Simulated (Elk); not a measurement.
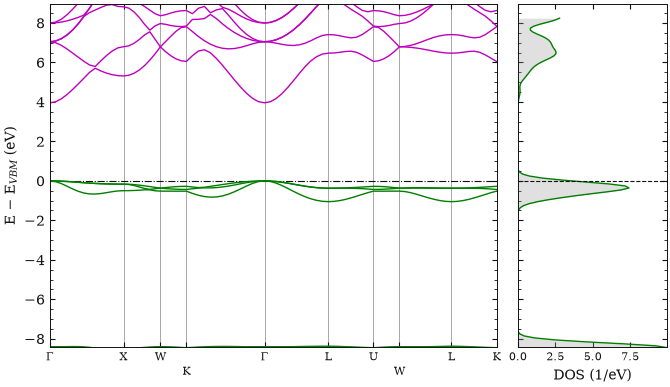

Write a caption that states what the plot shows.

Band structure and density of states of rocksalt RbBr, space group Fm-3m, 2 atoms in the primitive cell (cubic a = 6.854 Å). Elk 11.2.3 (patched build); LDA, all-electron APW+lo, no spin polarisation, no spin-orbit coupling, 7×7×7 k mesh, Fermi-Dirac smearing of 0.05 eV. Energies are counted from the top of the valence band. The path runs straight from each named point to the next. The DOS curve is built from the levels of the k mesh with Gaussians 0.55 eV wide, which also blur the band edges; ripples of that width can come from the mesh.

The bands leave a gap. The gap along this path is 3.95 eV and direct: both edges lie at Γ. Three bands meet at the valence-band top at Γ: it is triply degenerate (spin aside). The top valence band spans 0.4 eV and the lowest conduction band 2.8 eV. The direct gaps are 5.48 eV at X, 7.16 eV at W and 6.84 eV at L.

Spin-orbit coupling is left out, which matters for Br. LDA, GGA and most meta-GGA functionals understate gaps.

The LDA band structure behind this (2 atoms in its input) took 8.9 s of wall time on 4 threads of Arm Neoverse V1. Launch command: `OMP_NUM_THREADS=4 elk`. The host was shared, so the time is rough.
